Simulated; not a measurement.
The coordinates of a crystal:

```
B Ru
1.0
     2.83406    0.00000    0.00000
     0.00000    4.59516    0.00000
     0.00000    0.00000    4.00597
B Ru
4 2
Direct
  0.00000 0.80422 0.36294
  0.00000 0.19578 0.36294
  0.50000 0.30422 0.63706
  0.50000 0.69578 0.63706
  0.00000 0.00000 0.84861
  0.50000 0.50000 0.15139
```

Summarise the structure in words.

Answer. The compound is B₂Ru. The structure has Pmmn (No. 59) symmetry and a primitive orthorhombic lattice. Cell content 4 B, 2 Ru; Z = 2. B is coordinated by four Ru and three B (2.14 to 2.25 Å to Ru, 1.80 to 1.86 Å to B). Ru is linked to eight B at 2.14 to 2.25 Å. Some metal-metal contacts may not be counted. The bonds build a three-dimensional framework.

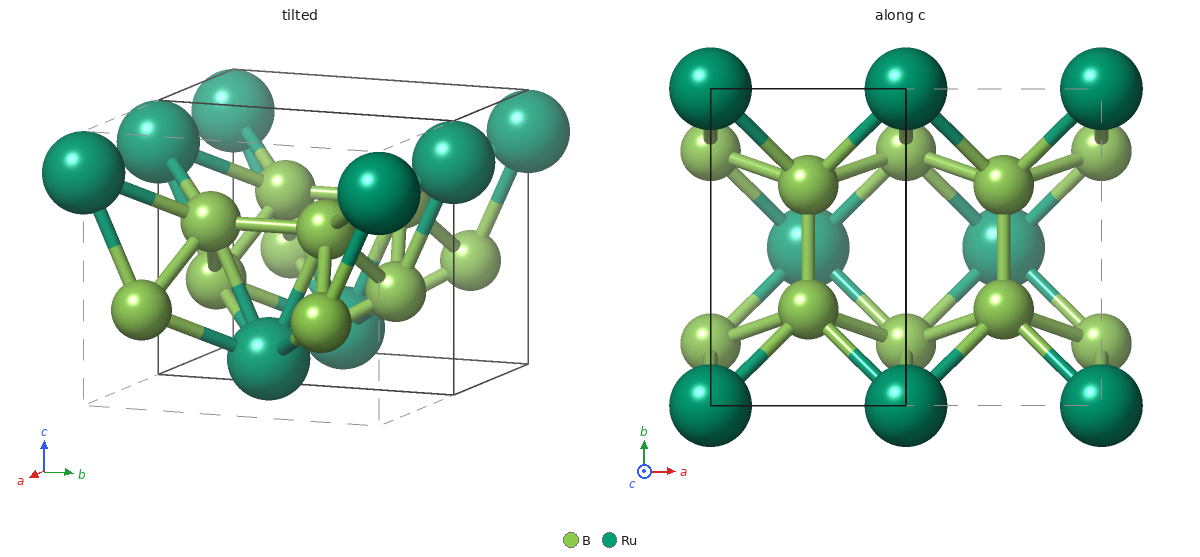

Ball-and-stick representation of a periodic structure, projected slightly off an axis and along the c axis. A block of 2×1×1 cells is shown, with one conventional unit cell in solid outline.

The structure was taken from a structure based on an entry of the Crystallography Open Database. It was relaxed at fixed volume with the program, DFT r2SCAN, scalar-relativistic, plane waves, PAW.

At this level of theory the run's own cell isn't at rest (compressed, at 10 GPa), so its distances can differ from those at equilibrium, the more so the softer the solid.

Time and hardware: a run of the r2SCAN fixed-volume relaxation behind this (6 atoms in its input) needed 2.9 min of wall time on 2 threads of AMD EPYC (Zen 3), with a peak memory of 0.72 GiB. Command: `dft run input.yaml --threads 2 --pin off --max-ram 5120MiB --backend cpu --events-out ev --progress --plain --runs-dir out`. The host was shared, so the time is rough. The program was a development build.
